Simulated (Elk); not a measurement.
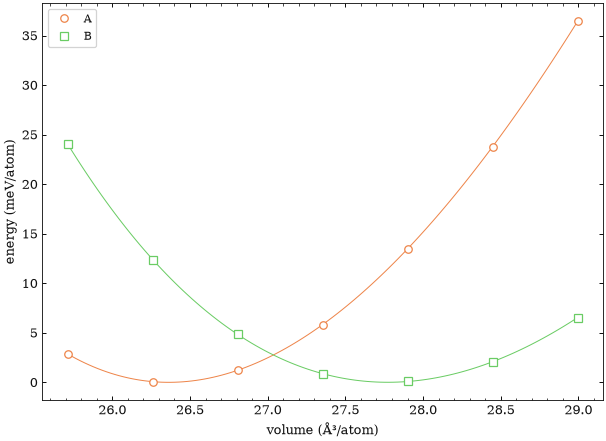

The figure compares two calculations of the energy against volume, each curve from its own zero. The first is for Sn, space group I4/mmm (No. 139).

The cell holds 1 atom.

Calculation (Elk 11.2.3 (patched build)): all-electron LAPW DFT, no spin polarisation; energies at scaled volumes of the given cell, shape and fractions fixed, counted from the fit's minimum, third-order Birch-Murnaghan fit. Level: RPBE with D4.

k mesh 10×10×10; occupations Fermi–Dirac; smearing width 0.05 eV; potentials APW+lo converged; program settings rgkmax 10.

In the second, the level changes from RPBE with D4 to RPBE with D3.

Q: Which of A and B is the second calculation, and what did the change do?

A: B. The equilibrium volume rises from 26.36 to 27.77 Å³/atom (+5.3 %) and the bulk modulus falls from 54.2 to 42.7 GPa (−21 %).

For both, limits of the calculation: the atomic fractions, and in a volume scan the shape, are frozen while scaling, which makes layered, chain and framework solids too stiff.

V0 and the bulk modulus come from third-order Birch–Murnaghan fits.

Timing: the RPBE+D4 equation of state behind this took 3.1 min (wall time) on 4 threads of Arm Neoverse N1. The host was shared with other jobs, which can slow a run.
